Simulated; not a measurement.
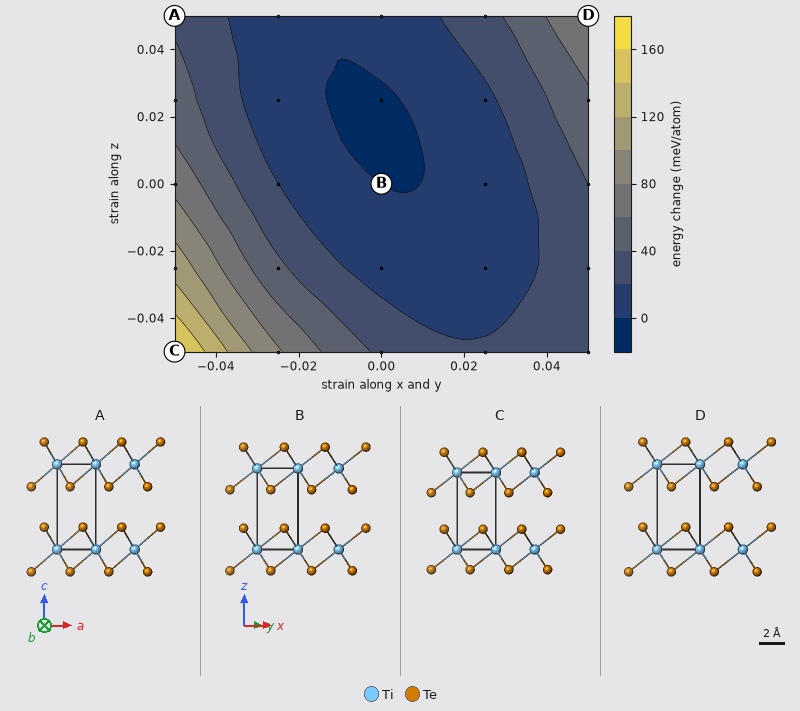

A scan of a crystal of TiTe$_{2}$ (P-3m1): the cell is strained equally along x and y and separately along z, with the atoms kept at their fractional coordinates. x, y and z are the Cartesian axes of the input. The map is interpolated between the computed points (dots). The lettered frames are marked on it. A ball-and-stick model of the cell of the calculation, repeated 2 × 2 × 1 with one cell outlined, seen along the b axis.

Level of theory: DFT PBE, scalar-relativistic, plane waves, PAW. Set-up: plane-wave cutoff 420 eV; k-point mesh 12 × 12 × 8; occupations gaussian; smearing width 0.15 eV; no spin polarisation. Energies (free energies at the smearing named) are counted from the cell as listed in its source, which wasn't relaxed.

Describe the energy landscape.

Answer. In pairs of (strain along x and y; strain along z): the lowest computed point lies at (0.000, 0.025) (−1.2 meV/atom), the highest at (−0.050, −0.050) (166.0 meV/atom). The valley is tilted: raising the in-plane strain is made harder by raising the strain along z. Over the ranges scanned the energy rises more along the first axis, the in-plane strain. The pressure runs from −6.1 GPa at (0.050, 0.050) to 14.7 GPa at (−0.050, −0.050). The frames lie at A (−0.050, 0.050): 36.3 meV/atom, B (0.000, 0.000): 0.0 meV/atom, C (−0.050, −0.050): 166.0 meV/atom, D (0.050, 0.050): 81.0 meV/atom.

Limits of the set-up: without a dispersion correction the spacing of layers or molecules that only dispersion holds together is unreliable.

Cost: 25 of the runs behind this (PBE single point; inputs of 3 atoms) took 6.7 to 17 s of wall time each (median 12 s), on one thread of Arm Neoverse V2 or virtual AMD Turin (Zen 5). Launch command: `dft run input.yaml --threads 1 --pin off --max-ram 2560MiB --backend cpu --events-out ev --progress --plain --runs-dir out`. The hosts were shared, and the program was a development build.
